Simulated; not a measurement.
**C: geometry relaxation**

C (8 atoms in the cell), computed with DFT LDA, scalar-relativistic, plane waves, PAW, no spin polarisation.

The structure derives from a Materials Project entry. It belongs to a series of runs on one base structure; here: shear of c along a, cell held, atoms relaxed: +3.0 %. Figures and captions count atoms from 1; the log counts them from 0 in places.

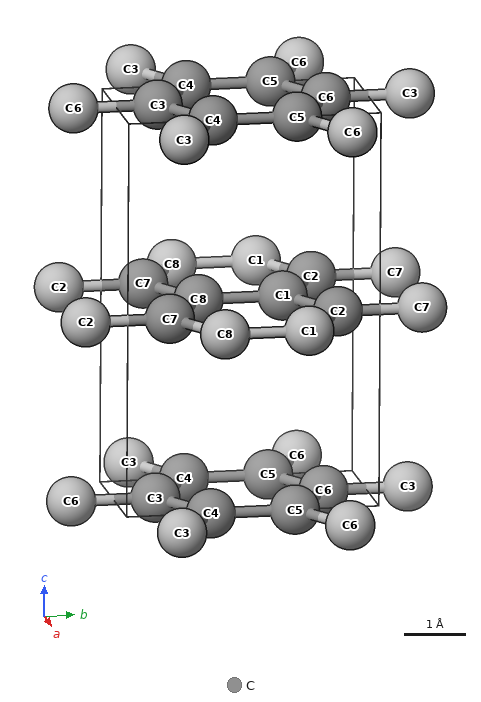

Fig. 1: The starting structure (ball-and-stick view of the cell of the calculation, seen slightly off an axis; neighbours outside the cell are drawn fainter; atoms are numbered from 1 in the order of the input). Near neighbours in the crystal (not all of them lie inside the picture): C has 3 C at 1.41 Å.

Input
```yaml
crystal:
  lattice:
    - [2.4455497234, 0.0, 0.0]
    - [0.0, 4.2334729555, 0.0]
    - [0.202059659, 0.0, 6.7353219677]
  atoms:
    - { symbol: C, position: [0.5, 0.6666863146, 0.5] }
    - { symbol: C, position: [0.0, 0.8333136854, 0.5] }
    - { symbol: C, position: [0.5, 0.1666863146, 0.0] }
    - { symbol: C, position: [0.0, 0.3333136854, 0.0] }
    - { symbol: C, position: [0.0, 0.6666863146, 0.0] }
    - { symbol: C, position: [0.5, 0.8333136854, 0.0] }
    - { symbol: C, position: [0.0, 0.1666863146, 0.5] }
    - { symbol: C, position: [0.5, 0.3333136854, 0.5] }
basis:
  ecutwfc: 420
kpoints:
  mp_grid: { grid: [14, 8, 6] }
hamiltonian:
  xc: lda
scf:
  occupations: { method: gaussian, width: 0.1 }
output:
  forces: true
  stress: true
  eigenvalues: true
  write_density: true
  write_potential: true
  elf: true
  volumetric_format: npy
relax:
  adjacent_minimum: "off"
  f_tol: 0.008
  max_steps: 40
```

Command:
```bash
dft run input.yaml --threads 1 --pin off --max-ram 2560MiB --backend cpu --events-out ev --progress --plain --runs-dir out
```

Log
```
Warning: output.stress: scf.convergence.dr2_threshold = 6.4e-8 eV (the default of a walk held to its f_tol) is looser than the 8e-10 eV advised for a printed stress (1e-10 eV for each atom of the cell: 8). What an SCF threshold leaves in a stress goes as its square root, and in the free energy as the threshold itself, and one threshold admits the most on a small cell: of the crystals measured, under no hybrid functional and no lock of the moments, on runs that ended without the residual-converged pass, on stresses that held no estimate of that error, the worst erred by over 100 MPa in a component at 1e-7 eV an atom and by under 5 at 1e-10. Every solve of this run answers to scf.convergence.dr2_threshold, and the tensor of one is reported: a single SCF on the reported geometry and on this run's grids (its basis.xc_grid and basis.ecutrho_ratio typed), with scf.convergence.dr2_threshold at 8e-10 eV or tighter, prints it and tightens no other solve. Else set scf.convergence.dr2_threshold to 8e-10 eV or tighter. The threshold is an SCF's pass mark: one that does not reach it within its budget of iterations ends unconverged, or closes short of it on a stop that the run arms, and scf.convergence.dr2_threshold's page says what that costs each kind of run
Engine: dft, x86_64-unknown-linux-gnu
Pseudopotentials: kind: paw
Pseudopotential: C, paw, valence charge 4, recommended cutoff 420 eV (normal), C.paw
Functional definition: SPW92
  exchange = slater_x
  correlation = pw_c
Crystal: 8 atoms, lattice volume = 69.732 Å³
Basis set: ecut = 420 eV, 1335 PW (Γ)
Bands: 24, of which v1, the nominal top of the filled ones, is band 16 counted from 1 (15 counted from 0)
Symmetry: 16 space group operations
Space group: C2/m (ITA 12), of the structure as read, at distance tolerance 4.1e-5 Å
k-points: 220 of 672
Non-local potential: C, projectors of the file, l = 0: 2, l = 1: 2, l = 2: 1
PAW form: soft (Blöchl's): semilocal exchange-correlation on the pseudo side does not see the compensation charge
PAW frozen core: C, regenerated for the run's functional, and the local potential with it (the file was generated under x = pbe(κ = 0.804, μ = 0.2195149727645171), c = pbe(β = 0.06672455060314922))
PAW one-centre angular grid: C, 110 points (default); XC on 64 Gauss nodes
Initial density: superposition of atomic densities (neutral atoms: chi_scale 0, normalization atom), corrected by the library's trained network
Initial wavefunctions: pseudopotential atomic-orbital guess
Functional: x = slater, c = lda
SCF iter   1: F=—  HF=-1943.852089 eV  |F-HF|=—  |Δ(HF+E_count)|=         —  Δρ=5.88e-3  dr2=7.98e-3  ethr=1.77e-3  ⟨swp⟩=5.8  Hψ=25052  notcnv=0  defer=83
preconditioner: auto → Kerker (q_TF=auto, 2.396 Å⁻¹)  [metal: Δε(μ)=0.011 eV  Ē_g=15.621 eV  σ=0.100 eV  W_gap=0.06  n_scr=14 (ndim 8)  ℏωp=25.2 eV  f_vac=0.008  D(μ)=0.21/eV (n_scr^D=0)]
SCF iter   2: F=—  HF=-1943.851306 eV  |F-HF|=—  |Δ(HF+E_count)|=   7.83e-4  Δρ=3.31e-3  dr2=2.93e-3  ethr=2.49e-5  ⟨swp⟩=2.0  Hψ=8541  notcnv=0  defer=107
SCF iter   3: F=—  HF=-1943.850809 eV  |F-HF|=—  |Δ(HF+E_count)|=   4.97e-4  Δρ=3.61e-4  dr2=1.51e-4  ethr=9.17e-6  ⟨swp⟩=1.3  Hψ=4961  notcnv=0  defer=107
SCF iter   4: F=—  HF=-1943.850796 eV  |F-HF|=—  |Δ(HF+E_count)|=   1.28e-5  Δρ=1.22e-4  dr2=9.97e-6  ethr=4.70e-7  ⟨swp⟩=2.3  Hψ=7963  notcnv=0  defer=107
iter 5 did not close the SCF: its close was put off for the readings that it lacked (scf_convergence_deferred on its scf_iter line)
SCF iter   5: F=-1943.850796 eV  HF=-1943.850797 eV  |F-HF|=3.86e-7  |Δ(HF+E_count)|=   2.96e-7  Δρ=4.92e-5  dr2=1.48e-6  ethr=3.12e-8  ⟨swp⟩=2.1  Hψ=7645  notcnv=0  defer=107
SCF iter   6: F=-1943.850796 eV  HF=-1943.850796 eV  |F-HF|=3.34e-9  |Δ(HF+E_count)|=   2.93e-7  Δρ=8.05e-6  dr2=2.88e-8  ethr=4.62e-9  ⟨swp⟩=11.9  Hψ=38807  notcnv=0
SCF 1 converged in 6 iterations: F = -1943.850796 eV  dr2 = 2.88e-8
  greatest PAW one-centre occupation: 0.671 electrons in one spin orbital (limit 2), on the C atom at site 7 (counted from 0), in its partial waves of l = 0
relax step   1: F+E_penalty+E_count = -1943.85079622 eV  Δ(F+E_penalty+E_count) = +0.000e0 eV  max|allowed force component| = 4.609e-3 eV/Å  Δτ_max = 0.0000 Å  (6 SCF iters, dr2 threshold 1.60e-6 eV, accepted)
Initial density: handed on by an earlier stage of this run
Initial wavefunctions: those handed on with the density
iter 1 solved again at ethr=9.00e-11 eV; its pass at ethr=3.10e-3 eV (dr2=2.88e-8 eV) is discarded
SCF iter   1: F=—  HF=-1943.850796 eV  |F-HF|=—  |Δ(HF+E_count)|=         —  Δρ=8.05e-6  dr2=2.88e-8  ethr=9.00e-11  ⟨swp⟩=1.0  Hψ=15846  notcnv=0
preconditioner: auto → Kerker (q_TF=auto, 2.396 Å⁻¹)  [metal: Δε(μ)=0.012 eV  Ē_g=15.621 eV  σ=0.100 eV  W_gap=0.07  n_scr=14 (ndim 8)  ℏωp=25.2 eV  f_vac=0.000  D(μ)=0.21/eV (n_scr^D=0)]
SCF iter   2: F=-1943.850796 eV  HF=-1943.850796 eV  |F-HF|=2.35e-9  |Δ(HF+E_count)|=   1.63e-9  Δρ=4.71e-6  dr2=1.24e-8  ethr=9.00e-11  ⟨swp⟩=6.9  Hψ=25095  notcnv=0
SCF 2 converged in 2 iterations: F = -1943.850796 eV  dr2 = 1.24e-8
relax step   2: F+E_penalty+E_count = -1943.85079623 eV  Δ(F+E_penalty+E_count) = -2.618e-9 eV  max|allowed force component| = 4.610e-3 eV/Å  Δτ_max = 0.0000 Å  (2 SCF iters, accepted)
```

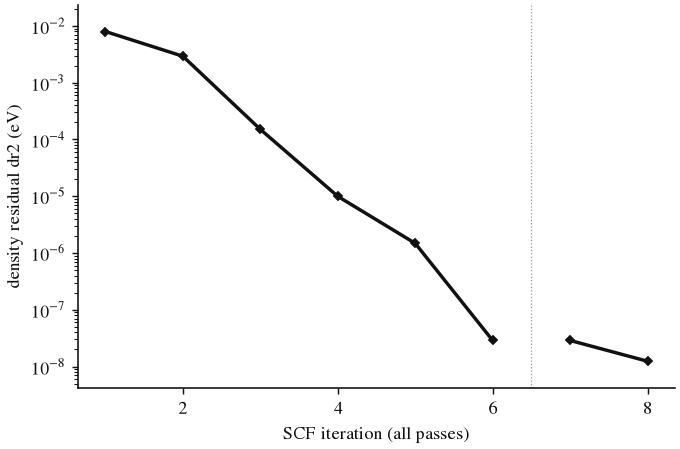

Fig. 2: Convergence of the self-consistent field: density residual dr2 against the SCF iteration. The dotted lines part the SCF passes of the relaxation: geometry steps, rejected trials and re-solves on a re-selected basis. The passes take 6 and 2 iterations.

```
SCF converged after 2 iterations
Free energy (F): -1943.850796 eV
Harris-Foulkes:  -1943.850796 eV  (|F-HF|=2.35e-9)
Internal energy: -1943.849763 eV  (E = F + TS)
E sigma→0 (E₀):  -1943.850280 eV
Entropy (-TS):   -0.001033 eV (-0.129 meV/atom)
Fermi energy:    6.795424 eV
--- Per-component energies (eV) ---
  E_band       = -73.439115
  E_kinetic    = 732.271750
  E_local      = -1250.368990  (includes V_loc(G=0)·N_el)
  E_nonlocal   = 228.596208
  E_hartree    = 376.145533
  E_xc         = -381.379454
  E_vxc        = -474.211787  (∫ρ·V_xc dr)
  E_paw        = -735.707114  (= ΣΔE_a)
  E_vpaw       = -62.020542  (= ΣTr[D̂ρ^β])
  E_aug_tail   = 0.000078  (compensation charges beyond the density's cutoff)
  E_ewald      = -913.910436
  E_core_change = 0.502660  (= ΣΔE_core)
  E_smearing   = -0.001033  (= −TS)
  E_closure    = -0.000000  (closes the sum)
  Σ components = -1943.850796   (vs F -1943.850796, Δ=0.00e0)
--- Forces (eV/Å), atoms counted from 1 ---
  atom   1  C      0.00000000    -0.00460953    -0.00000000
  atom   2  C     -0.00000000     0.00460953     0.00000000
  atom   3  C      0.00000000    -0.00460953    -0.00000000
  atom   4  C     -0.00000000     0.00460953     0.00000000
  atom   5  C      0.00000000    -0.00460953    -0.00000000
  atom   6  C     -0.00000000     0.00460953     0.00000000
  atom   7  C      0.00000000    -0.00460953    -0.00000000
  atom   8  C     -0.00000000     0.00460953     0.00000000
  max |Σ_I F_I| component: 8.67e-19 eV/Å
--- Stress (GPa, compression-positive) ---
        0.101285       0.000000      -0.222109
        0.000000      -0.052358      -0.000000
       -0.222110      -0.000000      -0.076155
  P = ⅓ Tr σ = -0.0091 GPa (-0.091 kbar)
--- Band table (eV; the first three rows and the last of 220) ---
  k-point 0: bands = ["-12.7888", "-12.4802", "-7.3563", "-7.1291", "-6.5341", "-6.3591", "-1.8974", "0.1049", "0.3561", "0.4073", "3.7562", "3.8330", "3.8502", "3.8623", "3.8659", "5.2048", "7.7133", "9.3316", "10.6080", "14.3646", "14.7599", "15.2706", "15.3063", "15.3418"]
  k-point 1: bands = ["-12.7694", "-12.5022", "-7.3418", "-7.1451", "-6.5229", "-6.3713", "-1.7846", "-0.0608", "0.3593", "0.4035", "3.8353", "3.8424", "3.8509", "3.8616", "3.8637", "5.0924", "7.8051", "9.1991", "10.9478", "14.3894", "14.7324", "15.2770", "15.3084", "15.3393"]
  k-point 2: bands = ["-12.7155", "-12.5615", "-7.3016", "-7.1882", "-6.4916", "-6.4042", "-1.4653", "-0.4810", "0.3684", "0.3941", "3.8412", "3.8532", "3.8580", "3.8598", "4.0830", "4.8010", "8.0644", "8.8620", "11.8847", "14.4586", "14.6575", "14.7704", "15.2947", "15.3142"]
  k-point 219: bands = ["-7.2676", "-7.2676", "-7.2381", "-7.2381", "-6.4611", "-6.4611", "-6.4372", "-6.4372", "0.3882", "0.3882", "0.3951", "0.3951", "4.3350", "4.3350", "4.5204", "4.5204", "8.3211", "8.3211", "8.5523", "8.5523", "14.5488", "14.5488", "14.6016", "14.6016"]
--- Relaxed structure (2 steps of the walk, 2 accepted, 0 SCFs on fresh bases) ---
  F+E_penalty+E_count = -1943.85079623 eV   max|allowed force component| = 4.610e-3 eV/Å
  atoms:
    - { symbol: C, position: [0.5, 0.6666863146, 0.49999999999999994] }
    - { symbol: C, position: [0.0, 0.8333136854, 0.49999999999999994] }
    - { symbol: C, position: [0.5, 0.1666863146, 0.0] }
    - { symbol: C, position: [0.0, 0.3333136854, 0.0] }
    - { symbol: C, position: [0.0, 0.6666863146, 0.0] }
    - { symbol: C, position: [0.5, 0.8333136854, 0.0] }
    - { symbol: C, position: [0.0, 0.1666863146, 0.49999999999999994] }
    - { symbol: C, position: [0.5, 0.3333136854, 0.49999999999999994] }
```

Trajectory as extended XYZ (Å, eV, eV/Å), 2 frames, from step=1 to step=2
```
8
Lattice="2.4455 0.0000 0.0000 0.0000 4.2335 0.0000 0.2021 0.0000 6.7353" Properties=species:S:1:pos:R:3:forces:R:3 step=1 energy=-1943.85080
C     1.3238    2.8224    3.3677    0.0000  -0.0046   0.0000
C     0.1010    3.5278    3.3677    0.0000   0.0046   0.0000
C     1.2228    0.7057    0.0000    0.0000  -0.0046   0.0000
C     0.0000    1.4111    0.0000    0.0000   0.0046   0.0000
C     0.0000    2.8224    0.0000    0.0000  -0.0046   0.0000
C     1.2228    3.5278    0.0000    0.0000   0.0046   0.0000
C     0.1010    0.7057    3.3677    0.0000  -0.0046   0.0000
C     1.3238    1.4111    3.3677    0.0000   0.0046   0.0000
8
Lattice="2.4455 0.0000 0.0000 0.0000 4.2335 0.0000 0.2021 0.0000 6.7353" Properties=species:S:1:pos:R:3:forces:R:3 step=2 energy=-1943.85080
C     1.3238    2.8224    3.3677    0.0000  -0.0046   0.0000
C     0.1010    3.5278    3.3677    0.0000   0.0046   0.0000
C     1.2228    0.7057    0.0000    0.0000  -0.0046   0.0000
C     0.0000    1.4111    0.0000    0.0000   0.0046   0.0000
C     0.0000    2.8224    0.0000    0.0000  -0.0046   0.0000
C     1.2228    3.5278    0.0000    0.0000   0.0046   0.0000
C     0.1010    0.7057    3.3677    0.0000  -0.0046   0.0000
C     1.3238    1.4111    3.3677    0.0000   0.0046   0.0000
```

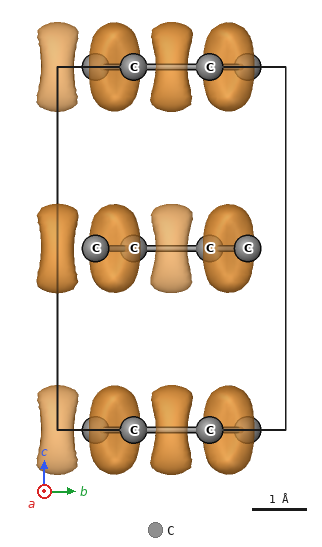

Fig. 3: Isosurface of the electron localisation function at 0.7 (orange), seen along the a axis. Only the valence region is drawn (cores and ρ < 0.01 e/Å³ removed). Sticks mark near contacts. The outline is the calculation cell. Along the contacts the grid gives the following. C–C (1.41 Å): the ELF peaks at about 0.95 between the atoms (a covalent bond). The plotted fields are those of the smooth pseudo-waves, so they aren't physical inside the PAW spheres.

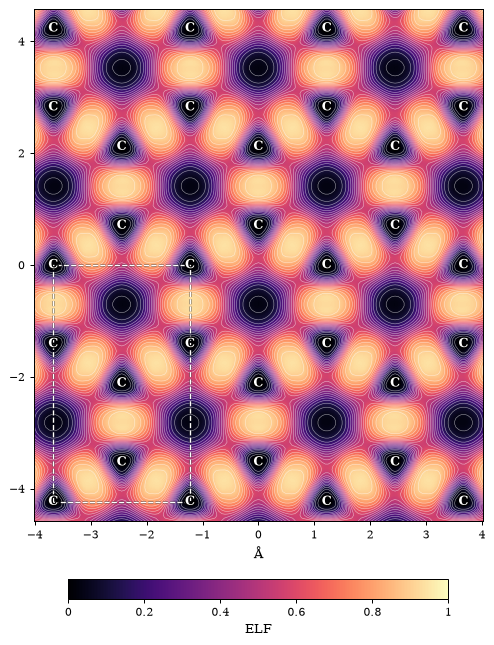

Fig. 4: ELF on the (001) plane of the calculation cell. The section cuts through C sites. C–C (1.41 Å): the ELF peaks at about 0.95 between the atoms, as expected for localised, shared-pair bonding.

Results in brief

- outcome: converged
- space group (tolerance 0.01 Å): C2/m (12)
- electrons treated: 32
- free energy: −1943.8508 eV
- Fermi energy: 6.795 eV
- gap on the k-point mesh: none (metallic)
- pressure: −0.01 GPa
- final volume: 69.73 Å³
- largest force (length of the vector) at the end: 0.005 eV/Å
- final cell: a = 2.446 Å, b = 4.233 Å, c = 6.738 Å, α = 90.00°, β = 88.28°, γ = 90.00°
- hardware: 1 thread of Intel Xeon @ 2.50GHz (Skylake/Cascade Lake), 32 GiB of memory available, shared host
- wall time: 34 s
- peak memory: 0.59 GiB

The program warns: the SCF threshold is looser than advised for the printed stress.
